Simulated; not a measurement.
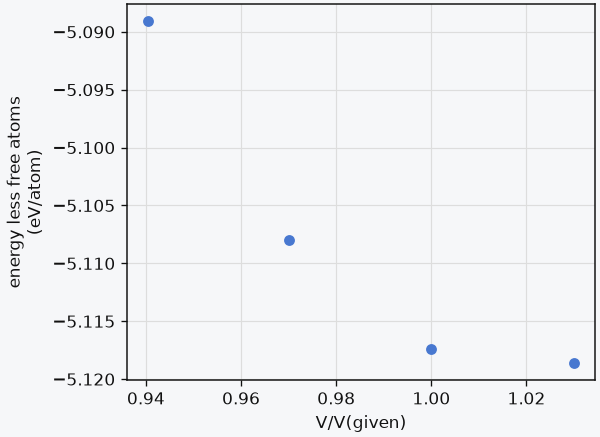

The figure shows the energy less free atoms against V/V(given) for BaS, space group Fm-3m (No. 225).

Starting cell:
```yaml
crystal:
  lattice:
    - [0.00000, 3.19375, 3.19375]
    - [3.19375, 0.00000, 3.19375]
    - [3.19375, 3.19375, 0.00000]
  atoms:
    - { symbol: Ba, position: [0.00000, 0.00000, 0.00000] }
    - { symbol: S, position: [0.50000, 0.50000, 0.50000] }
```

Computed with an electronic-structure code: periodic Kohn-Sham DFT of a crystal at fixed atoms, scaled to the stated factor times the given cell; pressure positive in compression, energy less spherical unpolarised free atoms. Level: PBE.

method all-electron LAPW; relativity scalar; k mesh 7×7×7; occupations Fermi–Dirac; smearing width 0.01 eV; basis error target 0.25 (meV/atom); nucleus Gaussian.

V(given) is 32.58 Å³/atom.

From this curve and the settings, what does the calculation give for the pressure at the same points?

The pressure falls from 4.020 GPa at V/V(given) 0.941 to −0.424 GPa at 1.030, and changes sign near 1.020.

| V/V(given) | pressure (GPa) |
| --- | --- |
| 0.941 | 4.020 |
| 0.970 | 2.313 |
| 1.000 | 0.834 |
| 1.030 | −0.424 |

Keep in mind: no spin-orbit coupling on heavy atoms.

Time and hardware: 4 timed runs behind this (inputs of 2 atoms) needed 5.8 to 15 s of wall time each, on one thread of Arm Neoverse V1. Launch command: `dft run input.yaml --threads 1 --pin off --max-ram 2048MiB --backend cpu --events-out ev --progress --plain --runs-dir out`. The hosts were shared, and the program was a development build.
